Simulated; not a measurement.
Geometry relaxation of ZrO₂ (part 1 of 2)

The run: geometry relaxation of ZrO₂ (6 atoms in the cell). Method and program: DFT, r2SCAN+rVV10, plane waves, PAW, no spin polarisation.

The structure derives from a Materials Project entry. The geometry comes from this level: PBEsol. Figures and captions count atoms from 1; the log counts them from 0 in places.

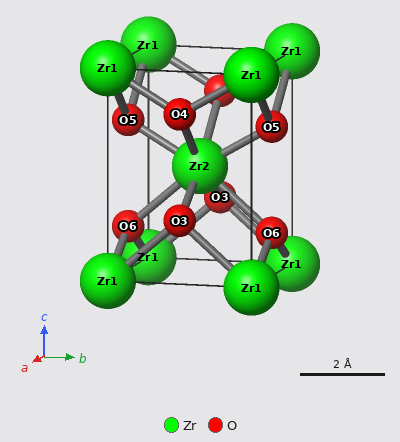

Figure 1. The structure as given in the input (ball-and-stick view of the cell of the calculation, seen slightly off an axis; atoms are numbered from 1 in the order of the input). An atom can appear more than once, as a periodic image. Near neighbours in the periodic cell (some may lie outside the picture): Zr has 8 O at 2.07 to 2.37 Å; O has 4 Zr at 2.07 to 2.37 Å.

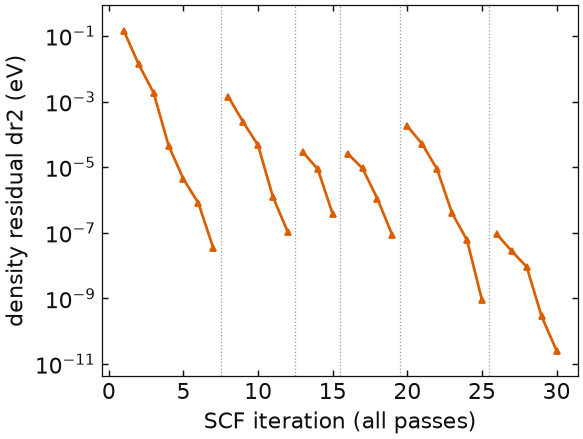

Figure 2. Convergence of the self-consistent field: density residual dr2 against the SCF iteration. The dotted lines part the SCF passes of the relaxation: geometry steps, rejected trials and re-solves on a re-selected basis. The 6 passes take 3 to 7 iterations each, 30 in all.

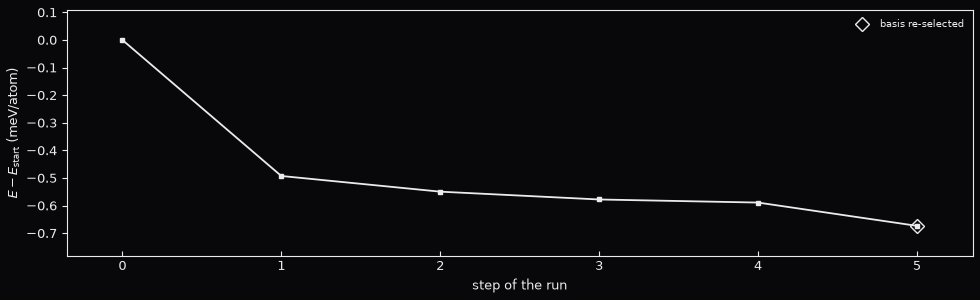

Figure 3. Progress of the relaxation, step by step (the first geometry is step 0 here and step 1 in the log). The largest moves relative to the cell, 0.011 Å, are those of O3, O4, O5 and O6. Zr stays in place. The volume changes by +1.0 %, with a = b 3.585 → 3.594 Å (+0.3 %), c 5.177 → 5.203 Å (+0.5 %). Among the contacts that change: Zr1–O3 2.367 → 2.382 Å. The space group stays P4_2/nmc (No. 137). Over 4 geometry steps the energy falls by 0.6 meV per atom. The largest force component goes from 0.005 to under 0.0001 eV/Å. The pressure goes from 2.01 to −0.01 GPa. A last SCF at the same geometry on a re-selected plane-wave basis shifts the energy by −0.1 meV per atom. (Atoms are counted from 1 in the order of the input.)

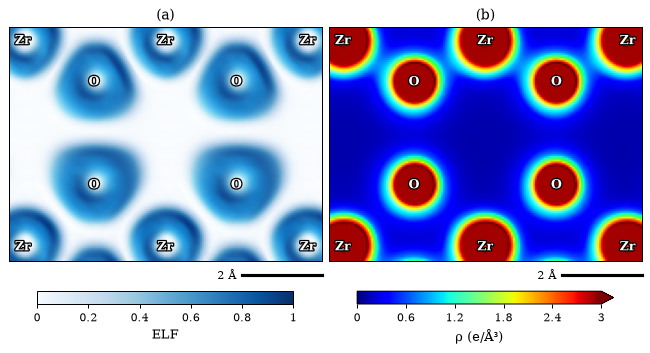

Figure 4. (a) ELF; (b) valence electron density on the (100) plane of the conventional cell. The section cuts through Zr and O sites. Zr–O (2.07 Å): ρ is about 0.72 e/Å³ halfway; the ELF peaks at about 0.85 in the valence shell of O, 0.6 Å from its nucleus, and drops to about 0.25 between the two atoms. Zr–O (2.38 Å): the density is about 0.33 e/Å³ at the midpoint; the ELF is about 0.10 at the midpoint (a largely ionic contact). Away from the nuclei the density in this plane falls to 0.02 e/Å³ at its lowest. The strong features right at Zr lie inside the PAW spheres (semicore, d or f shells) and say nothing about bonding. The fields are those of the smooth PAW valence density.

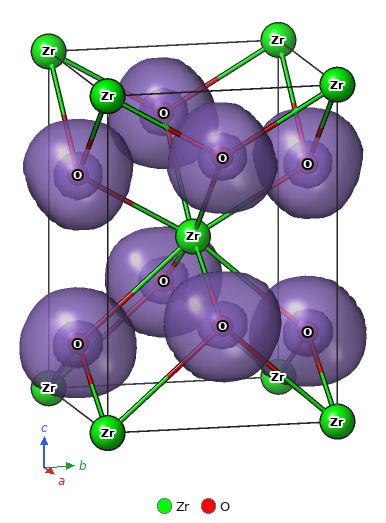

Figure 5. Isosurface of the electron localisation function at 0.7 (purple), seen slightly off an axis. Core shells and regions of very low density are left out. Sticks mark near contacts. The outline is the cell set on symmetry axes. Profiles from the grid: Zr–O (2.07 Å): the ELF peaks at about 0.85 in the valence shell of O, 0.6 Å from its nucleus, and drops to about 0.25 between the two atoms. Zr–O (2.38 Å): the ELF is about 0.10 at the midpoint, which marks a largely ionic contact.

These pictures come from the run below.

The input:
```yaml
crystal:
  lattice:
    - [3.5845150491, 0.0, 0.0]
    - [0.0, 3.5845150491, 0.0]
    - [0.0, 0.0, 5.177285991]
  atoms:
    - { symbol: Zr, position: [0.0, 0.0, 0.0] }
    - { symbol: Zr, position: [0.5, 0.5, 0.5] }
    - { symbol: O, position: [0.0, 0.5, 0.2985400867] }
    - { symbol: O, position: [0.0, 0.5, 0.7985400867] }
    - { symbol: O, position: [0.5, 0.0, 0.7014599133] }
    - { symbol: O, position: [0.5, 0.0, 0.2014599133] }
kpoints:
  mp_grid: { grid: [6, 6, 4] }
hamiltonian:
  xc: r2scan
  dispersion: rvv10
scf:
  occupations: { method: fermi_dirac, width: 0.03 }
relax:
  f_tol: 0.01
  cell: {}
  max_steps: 120
output:
  write_density: true
  write_potential: true
  elf: true
  volumetric_format: npy
```

Command:
```bash
dft run input.yaml --threads 2 --pin off --max-ram 2211MiB --backend cpu --events-out ev --progress --plain --runs-dir out
```

What the program printed:
```
Engine: dft, aarch64-unknown-linux-gnu
Pseudopotentials: kind: paw
Pseudopotential: Zr, paw, valence charge 12, recommended cutoff 500 eV (meta_gga), Zr.paw
Pseudopotential: O, paw, valence charge 6, recommended cutoff 500 eV (meta_gga), O.paw
Functional definition: r2SCAN+rVV10
  parameter k0 = 0.174
  parameter k1 = 0.065
  parameter a1 = 4.9479
  exchange = r2scan_x(k0 = k0, k1 = k1, a1 = a1)
  correlation = r2scan_c + rvv10(11.95, 0.0093)
Crystal: 6 atoms, lattice volume = 66.522 Å³
Basis set: ecut = 500 eV, 1699 PW (Γ), exchange–correlation on 120×120×180 points (64 copies of the dense FFT grid, shifted against one another)
Bands: 30, of which v1, the nominal top of the filled ones, is band 24 counted from 1 (23 counted from 0)
Symmetry: 16 space group operations
Space group: P42/nmc (ITA 137), of the structure as read, at distance tolerance 4.1e-5 Å
k-points: 30 of 144
Non-local potential: Zr, projectors of the file, l = 0: 3, l = 1: 2, l = 2: 2, l = 3: 2
Non-local potential: O, projectors of the file, l = 0: 2, l = 1: 2, l = 2: 1
PAW form: soft (Blöchl's): semilocal exchange-correlation on the pseudo side does not see the compensation charge
rVV10 density: all electrons in the spheres
PAW frozen core: Zr, regenerated for the run's functional (the file was generated under x = pbe(κ = 0.804, μ = 0.2195149727645171), c = pbe(β = 0.06672455060314922))
PAW frozen core: O, regenerated for the run's functional (the file was generated under x = pbe(κ = 0.804, μ = 0.2195149727645171), c = pbe(β = 0.06672455060314922))
PAW one-centre angular grid: Zr, 590 points (default); XC on 160 Gauss nodes
PAW one-centre angular grid: O, 302 points (default); XC on 160 Gauss nodes
Initial density: superposition of atomic densities (neutral atoms: chi_scale 0, normalization atom), corrected by the library's trained network
Initial wavefunctions: pseudopotential atomic-orbital guess
Functional: x = r2scan, c = r2scan + rvv10(b = 11.95, C = 0.0093); τ floored in thin density (d = 2e-4 eV/Å³)
SCF iter   1: F=—  HF=-10672.276677 eV  |F-HF|=—  |Δ(HF+E_count)|=         —  Δρ=1.35e-2  dr2=1.45e-1  dr2_τ=3.74e-1  ethr=1.77e-3  ⟨swp⟩=6.0  Hψ=3812  notcnv=0
preconditioner: auto → Resta (q_TF=auto, 2.584 Å⁻¹)  ε∞=3.8  [insulator: Δε(μ)=4.896 eV  Ē_g=17.908 eV  σ=0.030 eV  W_gap=1.00  n_scr=20 (ndim 8)  ℏωp=30.2 eV  f_vac=0.018  D(μ)=0.00/eV (n_scr^D=0)  ε∞_Penn≈3.8]
SCF iter   2: F=—  HF=-10672.414142 eV  |F-HF|=—  |Δ(HF+E_count)|=   1.37e-1  Δρ=6.39e-3  dr2=1.36e-2  dr2_τ=4.80e-3  ethr=3.01e-4  ⟨swp⟩=2.0  Hψ=1729  notcnv=0  defer=60
SCF iter   3: F=—  HF=-10672.412694 eV  |F-HF|=—  |Δ(HF+E_count)|=   1.45e-3  Δρ=2.34e-3  dr2=1.85e-3  dr2_τ=2.92e-4  ethr=2.84e-5  ⟨swp⟩=2.1  Hψ=1657  notcnv=0  defer=60
SCF iter   4: F=—  HF=-10672.412695 eV  |F-HF|=—  |Δ(HF+E_count)|=   2.06e-7  Δρ=3.84e-4  dr2=4.58e-5  dr2_τ=9.93e-6  ethr=3.85e-6  ⟨swp⟩=2.0  Hψ=1616  notcnv=0  defer=60
SCF iter   5: F=—  HF=-10672.412718 eV  |F-HF|=—  |Δ(HF+E_count)|=   2.34e-5  Δρ=8.58e-5  dr2=4.33e-6  dr2_τ=3.48e-7  ethr=9.54e-8  ⟨swp⟩=2.5  Hψ=1628  notcnv=0  defer=60
SCF iter   6: F=—  HF=-10672.412718 eV  |F-HF|=—  |Δ(HF+E_count)|=   1.75e-7  Δρ=3.38e-5  dr2=8.05e-7  dr2_τ=4.72e-8  ethr=9.02e-9  ⟨swp⟩=2.1  Hψ=1352  notcnv=0  defer=60
SCF iter   7: F=-10672.412718 eV  HF=-10672.412718 eV  |F-HF|=2.36e-8  |Δ(HF+E_count)|=   1.53e-7  Δρ=6.95e-6  dr2=3.40e-8  dr2_τ=7.43e-10  ethr=2.08e-10  ⟨swp⟩=6.9  Hψ=5638  notcnv=0
SCF 1 converged in 7 iterations: F = -10672.412718 eV  dr2 = 3.40e-8
  greatest PAW one-centre occupation: 0.990 electrons in one spin orbital (limit 2), on the Zr atom at site 1 (counted from 0), in its partial waves of l = 1
relax step   1: F+E_penalty+E_count = -10672.41271772 eV  Δ(F+E_penalty+E_count) = +0.000e0 eV  max|allowed force component| = 4.985e-3 eV/Å  Δτ_max = 0.0000 Å  P = +2.014 GPa  Ω = 66.522 Å³  (7 SCF iters, dr2 threshold 1.00e-7 eV, accepted)
Crystal: 6 atoms, lattice volume = 67.228 Å³
Basis set: ecut = 500 eV, 1723 PW (Γ), exchange–correlation on 120×120×180 points (64 copies of the dense FFT grid, shifted against one another)
rVV10 density: all electrons in the spheres
Initial density: handed on by an earlier stage of this run
Initial wavefunctions: those handed on with the density
iter 1 solved again at ethr=3.73e-6 eV; its pass at ethr=3.10e-3 eV (dr2=1.79e-3 eV) is discarded
SCF iter   1: F=—  HF=-10672.410987 eV  |F-HF|=—  |Δ(HF+E_count)|=         —  Δρ=1.58e-3  dr2=1.41e-3  dr2_τ=7.66e-3  ethr=3.73e-6  ⟨swp⟩=2.0  Hψ=4687  notcnv=0
preconditioner: auto → Resta (q_TF=auto, 2.579 Å⁻¹)  ε∞=3.9  [insulator: Δε(μ)=4.586 eV  Ē_g=17.668 eV  σ=0.030 eV  W_gap=1.00  n_scr=20 (ndim 8)  ℏωp=30.0 eV  f_vac=0.020  D(μ)=0.00/eV (n_scr^D=0)  ε∞_Penn≈3.9]
SCF iter   2: F=—  HF=-10672.415699 eV  |F-HF|=—  |Δ(HF+E_count)|=   4.71e-3  Δρ=5.86e-4  dr2=2.39e-4  dr2_τ=3.10e-5  ethr=2.93e-6  ⟨swp⟩=2.0  Hψ=1578  notcnv=0
SCF iter   3: F=—  HF=-10672.415679 eV  |F-HF|=—  |Δ(HF+E_count)|=   2.04e-5  Δρ=2.49e-4  dr2=4.63e-5  dr2_τ=3.61e-6  ethr=4.97e-7  ⟨swp⟩=2.4  Hψ=1441  notcnv=0
SCF iter   4: F=—  HF=-10672.415674 eV  |F-HF|=—  |Δ(HF+E_count)|=   4.50e-6  Δρ=4.08e-5  dr2=1.22e-6  dr2_τ=1.42e-7  ethr=9.65e-8  ⟨swp⟩=2.8  Hψ=1661  notcnv=0
SCF iter   5: F=-10672.415674 eV  HF=-10672.415674 eV  |F-HF|=4.74e-8  |Δ(HF+E_count)|=   1.15e-7  Δρ=1.31e-5  dr2=1.04e-7  dr2_τ=1.18e-8  ethr=1.25e-9  ⟨swp⟩=8.9  Hψ=5581  notcnv=0
SCF 2 converged in 5 iterations: F = -10672.415674 eV  dr2 = 1.04e-7
relax step   2: F+E_penalty+E_count = -10672.41567415 eV  Δ(F+E_penalty+E_count) = -2.956e-3 eV  max|allowed force component| = 3.550e-2 eV/Å  Δτ_max = 0.0037 Å  P = -0.486 GPa  Ω = 67.228 Å³  energy of the carried Pulay correction = -5.777e-4 eV  (5 SCF iters, dr2 threshold 6.00e-7 eV, accepted)
Crystal: 6 atoms, lattice volume = 67.138 Å³
rVV10 density: all electrons in the spheres
iter 1 solved again at ethr=6.70e-8 eV; its pass at ethr=3.10e-3 eV (dr2=3.21e-5 eV) is discarded
SCF iter   1: F=—  HF=-10672.415922 eV  |F-HF|=—  |Δ(HF+E_count)|=         —  Δρ=2.52e-4  dr2=2.88e-5  dr2_τ=4.29e-4  ethr=6.70e-8  ⟨swp⟩=2.9  Hψ=4697  notcnv=0
preconditioner: auto → Resta (q_TF=auto, 2.580 Å⁻¹)  ε∞=3.9  [insulator: Δε(μ)=4.599 eV  Ē_g=17.691 eV  σ=0.030 eV  W_gap=1.00  n_scr=20 (ndim 8)  ℏωp=30.1 eV  f_vac=0.018  D(μ)=0.00/eV (n_scr^D=0)  ε∞_Penn≈3.9]
SCF iter   2: F=—  HF=-10672.416015 eV  |F-HF|=—  |Δ(HF+E_count)|=   9.35e-5  Δρ=1.30e-4  dr2=8.75e-6  dr2_τ=6.67e-7  ethr=6.01e-8  ⟨swp⟩=2.0  Hψ=1505  notcnv=0
SCF iter   3: F=-10672.416015 eV  HF=-10672.416015 eV  |F-HF|=2.08e-7  |Δ(HF+E_count)|=   8.07e-7  Δρ=2.99e-5  dr2=3.72e-7  dr2_τ=1.22e-7  ethr=1.25e-9  ⟨swp⟩=6.9  Hψ=6286  notcnv=0
SCF 3 converged in 3 iterations: F = -10672.416015 eV  dr2 = 3.72e-7
relax step   3: F+E_penalty+E_count = -10672.41601477 eV  Δ(F+E_penalty+E_count) = -3.406e-4 eV  max|allowed force component| = 1.820e-2 eV/Å  Δτ_max = 0.0013 Å  P = -0.105 GPa  Ω = 67.138 Å³  energy of the carried Pulay correction = -5.044e-4 eV  (3 SCF iters, dr2 threshold 6.00e-7 eV, accepted)
Crystal: 6 atoms, lattice volume = 67.111 Å³
rVV10 density: all electrons in the spheres
iter 1 solved again at ethr=5.68e-8 eV; its pass at ethr=3.10e-3 eV (dr2=2.73e-5 eV) is discarded
SCF iter   1: F=—  HF=-10672.416165 eV  |F-HF|=—  |Δ(HF+E_count)|=         —  Δρ=2.42e-4  dr2=2.62e-5  dr2_τ=4.10e-4  ethr=5.68e-8  ⟨swp⟩=2.8  Hψ=4674  notcnv=0
preconditioner: auto → Resta (q_TF=auto, 2.580 Å⁻¹)  ε∞=3.9  [insulator: Δε(μ)=4.608 eV  Ē_g=17.696 eV  σ=0.030 eV  W_gap=1.00  n_scr=20 (ndim 8)  ℏωp=30.1 eV  f_vac=0.017  D(μ)=0.00/eV (n_scr^D=0)  ε∞_Penn≈3.9]
SCF iter   2: F=—  HF=-10672.416186 eV  |F-HF|=—  |Δ(HF+E_count)|=   2.05e-5  Δρ=1.37e-4  dr2=9.19e-6  dr2_τ=7.92e-7  ethr=5.46e-8  ⟨swp⟩=2.0  Hψ=1390  notcnv=0
SCF iter   3: F=—  HF=-10672.416185 eV  |F-HF|=—  |Δ(HF+E_count)|=   4.14e-7  Δρ=5.15e-5  dr2=1.08e-6  dr2_τ=2.60e-7  ethr=1.91e-8  ⟨swp⟩=2.0  Hψ=1373  notcnv=0
SCF iter   4: F=-10672.416185 eV  HF=-10672.416185 eV  |F-HF|=9.77e-8  |Δ(HF+E_count)|=   8.28e-8  Δρ=1.86e-5  dr2=8.38e-8  dr2_τ=1.94e-8  ethr=2.59e-10  ⟨swp⟩=6.9  Hψ=6004  notcnv=0
SCF 4 converged in 4 iterations: F = -10672.416185 eV  dr2 = 8.38e-8
relax step   4: F+E_penalty+E_count = -10672.41618534 eV  Δ(F+E_penalty+E_count) = -1.706e-4 eV  max|allowed force component| = 1.237e-2 eV/Å  Δτ_max = 0.0015 Å  P = +0.086 GPa  Ω = 67.111 Å³  energy of the carried Pulay correction = -4.825e-4 eV  (4 SCF iters, dr2 threshold 1.25e-7 eV, accepted)
Crystal: 6 atoms, lattice volume = 67.198 Å³
rVV10 density: all electrons in the spheres
iter 1 solved again at ethr=4.13e-7 eV; its pass at ethr=3.10e-3 eV (dr2=1.98e-4 eV) is discarded
SCF iter   1: F=—  HF=-10672.416152 eV  |F-HF|=—  |Δ(HF+E_count)|=         —  Δρ=6.28e-4  dr2=1.80e-4  dr2_τ=3.40e-3  ethr=4.13e-7  ⟨swp⟩=2.1  Hψ=4284  notcnv=0
preconditioner: auto → Resta (q_TF=auto, 2.580 Å⁻¹)  ε∞=3.9  [insulator: Δε(μ)=4.608 eV  Ē_g=17.694 eV  σ=0.030 eV  W_gap=1.00  n_scr=20 (ndim 8)  ℏωp=30.0 eV  f_vac=0.018  D(μ)=0.00/eV (n_scr^D=0)  ε∞_Penn≈3.9]
SCF iter   2: F=—  HF=-10672.416252 eV  |F-HF|=—  |Δ(HF+E_count)|=   9.99e-5  Δρ=3.25e-4  dr2=5.07e-5  dr2_τ=6.21e-6  ethr=3.74e-7  ⟨swp⟩=2.0  Hψ=1379  notcnv=0
SCF iter   3: F=—  HF=-10672.416251 eV  |F-HF|=—  |Δ(HF+E_count)|=   7.31e-7  Δρ=1.33e-4  dr2=8.60e-6  dr2_τ=1.88e-6  ethr=1.06e-7  ⟨swp⟩=2.2  Hψ=1386  notcnv=0
SCF iter   4: F=—  HF=-10672.416252 eV  |F-HF|=—  |Δ(HF+E_count)|=   7.21e-7  Δρ=3.42e-5  dr2=3.95e-7  dr2_τ=5.61e-8  ethr=1.79e-8  ⟨swp⟩=2.0  Hψ=1356  notcnv=0
SCF iter   5: F=—  HF=-10672.416252 eV  |F-HF|=—  |Δ(HF+E_count)|=   2.84e-7  Δρ=1.26e-5  dr2=6.01e-8  dr2_τ=8.69e-9  ethr=8.23e-10  ⟨swp⟩=2.0  Hψ=1258  notcnv=0
SCF iter   6: F=-10672.416252 eV  HF=-10672.416252 eV  |F-HF|=2.62e-10  |Δ(HF+E_count)|=   4.53e-8  Δρ=1.79e-6  dr2=9.04e-10  dr2_τ=1.30e-10  ethr=7.82e-11  ⟨swp⟩=7.9  Hψ=5150  notcnv=0
SCF 5 converged in 6 iterations: F = -10672.416252 eV  dr2 = 9.04e-10
```

The r2SCAN+rVV10 relaxation behind this (6 atoms in its input) took 29 s (wall time) on 2 threads of Arm Neoverse V2, with a peak memory of 0.58 GiB. The host was shared with other jobs. The program was a development build.
